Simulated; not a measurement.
SrFeO3: several calculations on one system

**1. Relaxation**

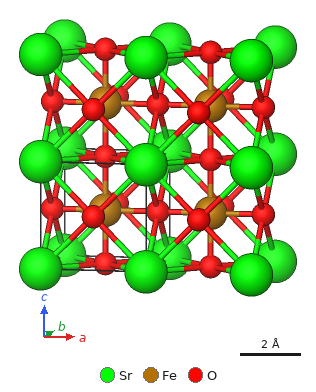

Solid SrFeO3 (set up in Pm-3m), before the relaxation. Style: ball-and-stick. Shown: the cell of the calculation, repeated 2 × 1 × 2 with one cell outlined, slightly off an axis.

Case: relaxed at 60 GPa.

Theory: DFT PBE+U, scalar-relativistic, plane waves, PAW.

The input:
```yaml
crystal:
  lattice:
    - [3.6141134052, 0.0, 0.0]
    - [0.0, 3.6141134052, 0.0]
    - [0.0, 0.0, 3.6141134052]
  atoms:
    - { symbol: Sr, position: [0.0, 0.0, 0.0] }
    - { symbol: Fe, position: [0.5, 0.5, 0.5], spin: 3.7 }
    - { symbol: O, position: [0.0, 0.5, 0.5] }
    - { symbol: O, position: [0.5, 0.0, 0.5] }
    - { symbol: O, position: [0.5, 0.5, 0.0] }
basis:
  ecutwfc: 420
kpoints:
  mp_grid: { grid: [10, 10, 10] }
hamiltonian:
  xc: pbe
  hubbard: { sites: [{ species: Fe, l: d, u_eff: 5.3 }] }
scf:
  occupations: { method: gaussian, width: 0.1 }
output:
  forces: true
  stress: true
  eigenvalues: true
  populations: true
magnetization:
  spin_polarized: true
relax:
  adjacent_minimum: "off"
  f_tol: 0.008
  max_steps: 50
  cell: { stress_tol: 0.08, p_target: 60.0 }
```

Launched with:
```bash
dft run input.yaml --threads 1 --pin off --max-ram 2560MiB --backend cpu --events-out ev --progress --plain --runs-dir out
```

> What does the optimiser find from here?

No atom moves by more than 0.005 Å relative to the cell. The volume changes by −1.3 %, with a = b = c 3.614 → 3.598 Å (−0.4 %). Some distances before and after: Sr1–Sr1 3.614 → 3.598 Å, Sr1–Fe2 3.130 → 3.116 Å, Sr1–O3 2.556 → 2.544 Å, Fe2–O3 1.807 → 1.799 Å. The space group stays Pm-3m (No. 221). Over 3 accepted moves (5 points after the start) the energy rises by 45.3 meV per atom. With the target pressure of 60 GPa, the enthalpy E + pV changes by −2.0 meV per atom. All forces vanish by symmetry, so only the cell relaxes. Pressure: 54.99 GPa at the start and 60.00 GPa at the end. At 2 points the geometry stayed and the basis and grid were re-selected for the new cell (energy shift of 0.6 meV per atom at most each time). Cost: 84 s on 1 thread of Arm Neoverse V1 (shared host), peak memory 0.48 GiB.

**2. Relaxation**

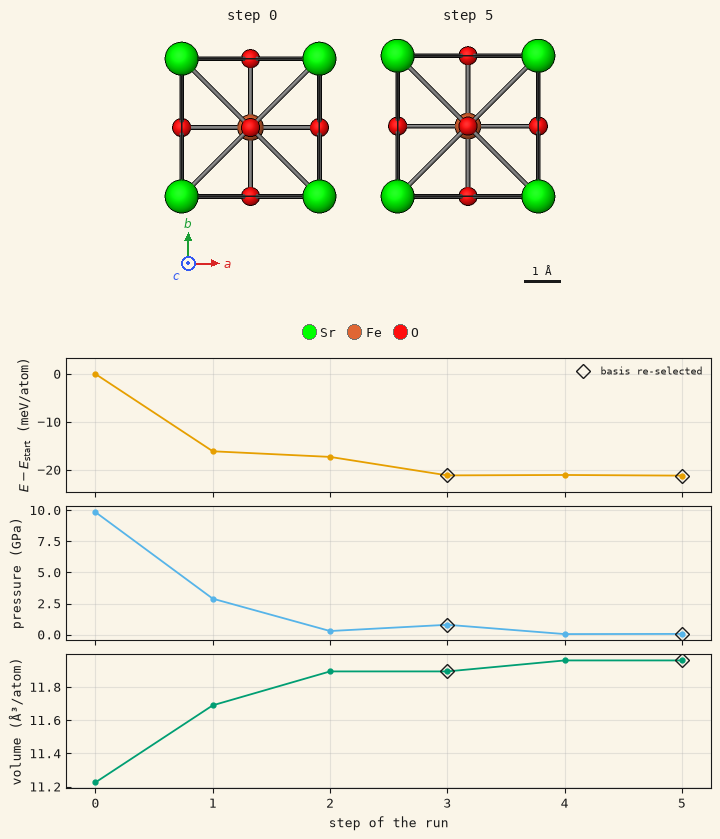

First and last geometry of a relaxation of solid SrFeO₃ (set up in Pm-3m) (coarse preliminary run), with the history of the run. A ball-and-stick model of the cell of the calculation, seen along the c axis.

The calculation used DFT PBE+U, scalar-relativistic, plane waves, PAW. (plane-wave cutoff 420 eV; k-point mesh 6 × 6 × 6; occupations gaussian; smearing width 0.1 eV; U Fe 5.3 eV; collinear spin; cell and atoms relaxed; force threshold 0.05 eV/Å; at most 80 steps)

Q: Read the history and describe the run.

A: It converged. No atom moves by more than 0.005 Å relative to the cell. The volume changes by +6.5 %, with a = b = c 3.829 → 3.911 Å (+2.1 %). Near-neighbour distances that change, for instance: O–Sr 2.707 → 2.765 Å, Fe–O 1.914 → 1.955 Å. The space group stays Pm-3m (No. 221). After 3 accepted moves (5 points after the start) the energy has fallen by 21.2 meV per atom. All forces vanish by symmetry, so only the cell relaxes. Pressure: 9.84 GPa at the start and 0.06 GPa at the end. At 2 points the geometry stayed and the basis and grid were re-selected for the new cell (energy shift of 3.9 meV per atom at most each time).

**3. A change**

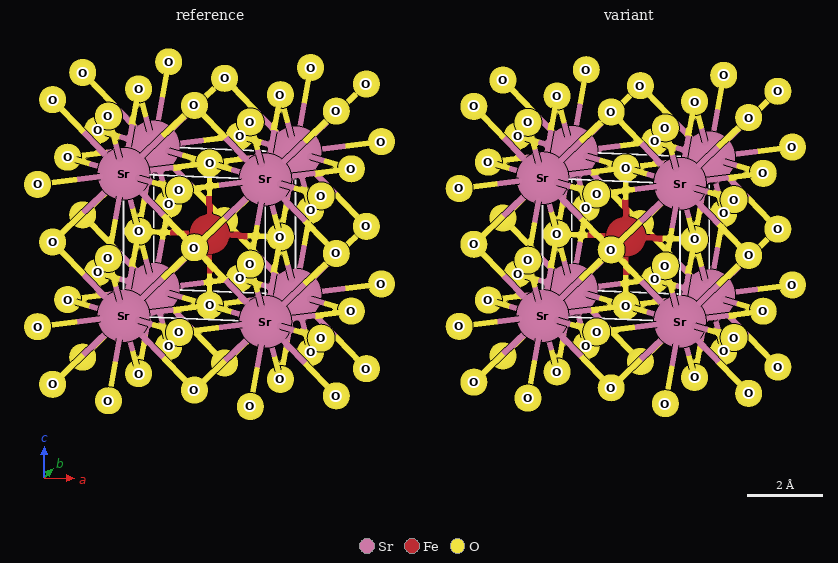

Left: solid SrFeO3 (set up in Pm-3m). Right: the same structure after one change, at the same scale. A ball-and-stick model of the cell of the calculation, seen from a free direction.

Computed with an electronic-structure code, DFT PBE+U, scalar-relativistic, plane waves, PAW. Settings: plane-wave cutoff 420 eV; k-point mesh 10 × 10 × 10; occupations gaussian; smearing width 0.1 eV; U Fe 5.3 eV; collinear spin.

The crystal is put under a hydrostatic pressure of 15 GPa. Cell and atoms are relaxed at that pressure.

Q: And its effect?

A: The energy rises by 47.1 meV per atom. Pressure: 0.0 GPa before, 15.0 GPa after. The absolute magnetisation per cell goes from 4.45 to 4.25 μB (net moment 4.24 and 4.01 μB). The volume changes by −9.1 %, with a = b = c 3.916 → 3.794 Å (−3.1 %). The atoms keep their places relative to the cell (all moves are under 0.005 Å). Among the bonded contacts that change: O–Sr 2.769 → 2.682 Å, Fe–O 1.958 → 1.897 Å. The space group stays Pm-3m (No. 221).

**4. Series**

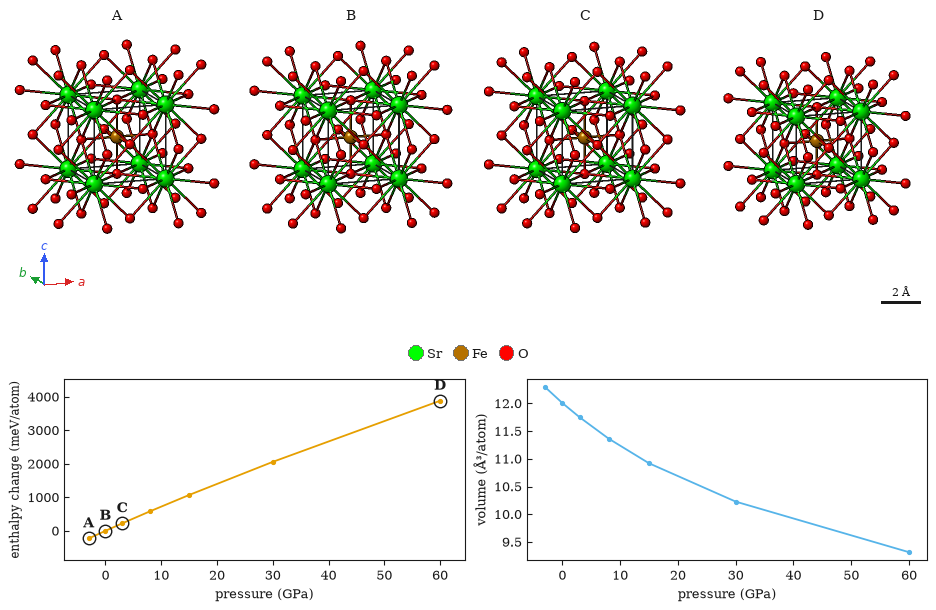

Members of a series of calculations on a crystal of SrFeO₃ (set up in Pm-3m), marked on the first curve. A ball-and-stick model of the cell of the calculation, seen slightly off an axis.

All numbers below come from DFT PBE+U, scalar-relativistic, plane waves, PAW. (plane-wave cutoff 420 eV; k-point mesh 10 × 10 × 10; occupations gaussian; smearing width 0.1 eV; U Fe 5.3 eV; collinear spin)

Q: Describe the series.

A: The structure is relaxed at several pressures. A (pressure −3.0 GPa): enthalpy change −227 meV/atom, volume 12.30 Å³ per atom. B (pressure 0.0 GPa): enthalpy change 0.0 meV/atom, volume 12.01 Å³ per atom. C (pressure 3.0 GPa): enthalpy change 223 meV/atom, volume 11.75 Å³ per atom. D (pressure 60.0 GPa): enthalpy change 3881 meV/atom, volume 9.31 Å³ per atom. The rest compares A with D. Cell: a = b = c 3.947 → 3.598 Å (−8.8 %). Volume −24.2 %. Some distances before and after: O–Sr 2.791 → 2.544 Å, Fe–O 1.973 → 1.799 Å.
